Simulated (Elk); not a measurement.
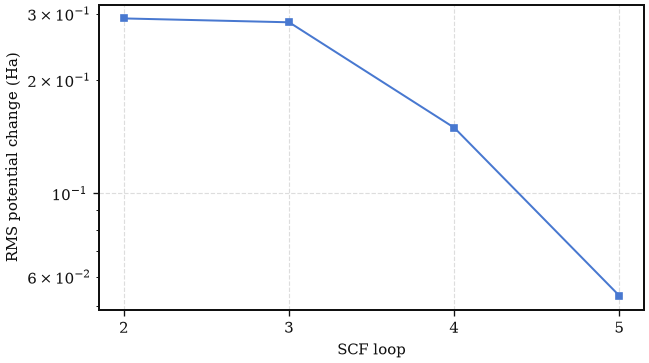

Convergence history. SCF loops of a calculation: RMS potential change. The run: WS$_{2}$ (P1, 3 atoms in the cell; equal xy, yz and zx shear strains of −1 %), by DFT, PBE, all-electron APW+lo, Dirac cores, scalar-relativistic bands (Elk); R·Gmax 8, smearing of 0.027 eV, 11×11×11 k-mesh. The target for the potential change is 10⁻⁶ Ha, and the program also tests an averaged energy change.

It did not finish: the time limit cut it off after 5 loops. The potential change is still falling at the last step (down to 0.05). The potential change starts near 0.29 and ends near 0.05 Ha.

Time and hardware: the Elk run behind this was stopped at its time limit after 14 min of wall time on one thread of Intel Xeon Platinum 8488C (Sapphire Rapids). Shared host.
